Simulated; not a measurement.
System: N on a slab of content Co.

Starting cell:
```
CELL_PARAMETERS angstrom
2.45640 0.00000 0.00000
-1.22820 2.12730 0.00000
0.00000 0.00000 20.96950
ATOMIC_POSITIONS crystal
Co 0.66667 0.33333 0.40535
Co 0.33333 0.66667 0.49864
Co 0.66667 0.33333 0.59193
```

One of the inputs:
```
crystal:
  lattice:
    - [2.456418903, 0.0, 0.0]
    - [-1.2282094515, 2.1273211723, 0.0]
    - [0.0, 0.0, 22.969471087]
  atoms:
    - { symbol: Co, position: [0.6666666667, 0.3333333333, 0.3700564096], spin: 1.94 }
    - { symbol: Co, position: [0.3333333333, 0.6666666667, 0.455226739], spin: 1.89 }
    - { symbol: Co, position: [0.6666666667, 0.3333333333, 0.5403882489], spin: 1.94 }
    - { symbol: "N", position: [0.0, 0.0, 0.6004679954], spin: 3.0 }
basis:
  ecutwfc: 420
kpoints:
  mp_grid: { grid: [12, 12, 1] }
hamiltonian:
  xc: pbesol
scf:
  occupations: { method: gaussian, width: 0.1 }
output:
  forces: true
  eigenvalues: true
  populations: true
  write_density: true
  write_potential: true
  elf: true
  volumetric_format: npy
magnetization:
  spin_polarized: true
relax:
  adjacent_minimum: "off"
  f_tol: 0.03
  max_steps: 70
  constraints: [{ sites: [0] }]
efield:
  axis: 3
  dipole_correction: true
  ramp_width: 0.04
```

Run as:
```bash
dft run input.yaml --threads 1 --pin off --max-ram 2560MiB --backend cpu --events-out ev --progress --plain --runs-dir out
```

Computed with an electronic-structure code: adsorption at several starting sites on a slab cut from the named crystal, one adsorbate a surface cell, the lower planes held, the adsorption energy counts from the clean slab and the free, spin-polarised adsorbate, negative where bound, plane waves with PAW datasets, Γ-centred k mesh. Level: PBEsol, collinear spin.

- crystal formula: Co
- crystal space group number: 194
- Miller index h: 0
- Miller index k: 0
- Miller index l: 1
- top plane: Co
- bottom plane: Co
- planes: 3
- surface cell: (1, 1)
- slab thickness as cut: 3.97 Å
- vacuum: 17 Å
- surface area: 5.226 Å²
- wave cutoff: 420 eV
- k mesh: 12×12×1
- occupations: Gaussian
- smearing width: 0.1 eV
- boundary: dipole corrected
- adsorbate: N

Sites are named by a rule of distances and placed in fractions of the cell vectors a and b; the slab's top layers relax too; key: 1 = top site at (0.67, 0.33); 2 = hollow site at (0.00, 0.00); 3 = bridge site at (0.17, 0.83).

Describe the result: the adsorption energy of each starting site.

The adsorbate slid sideways from no. 3 (by 0.7 Å). Among these starts the lowest is no. 3, at −4.837 eV; the next, no. 2, is 0.017 eV higher. In rising order: no. 3 (−4.837), no. 2 (−4.820), no. 1 (−3.466), in eV. The height over highest slab atom, in Å, is 1.573 for no. 1, 1.064 for no. 2 and 1.071 for no. 3. The lateral move, in Å, is 0.00 for no. 1, 0.00 for no. 2 and 0.71 for no. 3.

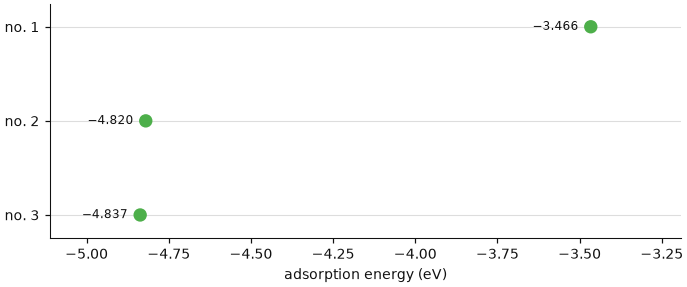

Limits of the calculation: another magnetic order may lie lower; starting moments lost; xc potential rough in thin density.

Time and hardware: 4 timed runs behind this (PBEsol relaxation; inputs of 3 to 4 atoms) took 2.6 to 10 min of wall time each, on one thread of Intel Xeon Platinum 8259CL (Skylake/Cascade Lake) or Intel Xeon at 2.5 GHz (Skylake/Cascade Lake). The hosts were shared with other jobs. The program was a development build.
